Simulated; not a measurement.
```
CELL_PARAMETERS angstrom
5.69082 0.00000 0.00000
0.00000 5.69082 0.00000
0.00000 0.00000 5.69082
ATOMIC_POSITIONS crystal
Se 0.50000 0.00000 0.00000
Se 0.00000 0.50000 0.00000
Se 0.00000 0.00000 0.50000
Se 0.50000 0.50000 0.50000
Ge 0.00000 0.00000 0.00000
Ge 0.50000 0.50000 0.00000
Ge 0.50000 0.00000 0.50000
Ge 0.00000 0.50000 0.50000
```

Space group Fm-3m; a cell that goes back to a database of computed crystals (as listed there, or changed since), not necessarily the ambient phase.

Theory: Kohn-Sham DFT of a periodic cell, PBE, built-in PAW.

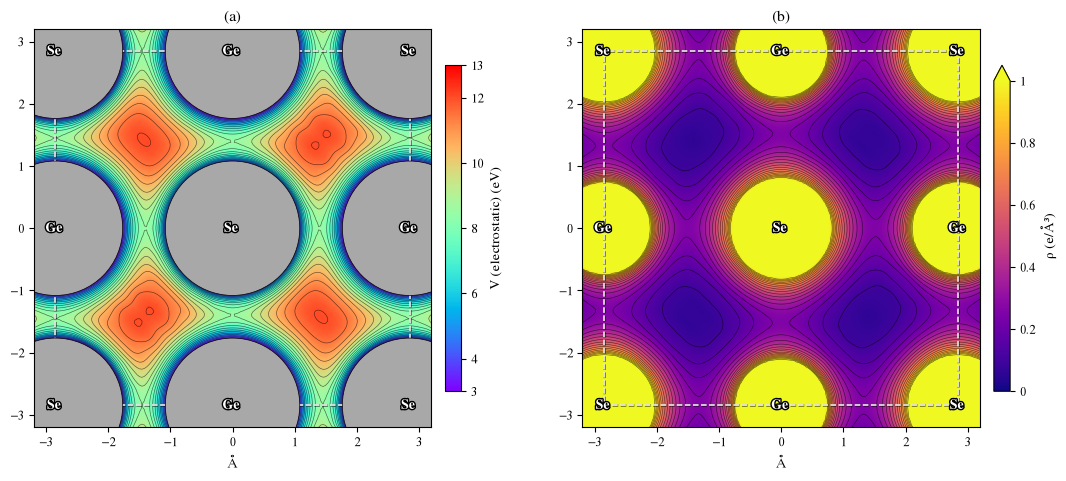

GeSe. (a) electrostatic potential energy of an electron; (b) valence pseudo-density on the (001) plane of the conventional cell. Grey discs cover the atomic cores in the potential map.

Question: What does the map show?

Answer: Atoms in the plane: Se and Ge. Ge–Se (2.85 Å): ρ at the midpoint is about 0.27 e/Å³. Between the atoms the lowest density in this plane is 0.06 e/Å³. Outside the cores the potential energy rises away from the atoms and is highest about 2.0 Å from the nearest atoms; its zero is arbitrary.

Run time: a run of the PBE single point behind this (2 atoms in its input) took 1.4 s on one thread of Intel Xeon at 2.3 GHz, with a peak memory of 0.35 GiB. Launch command: `dft run input.yaml --threads 1 --pin off --max-ram 3584MiB --backend cpu --events-out ev --progress --plain --runs-dir out`. The host was shared, and the program was a development build.
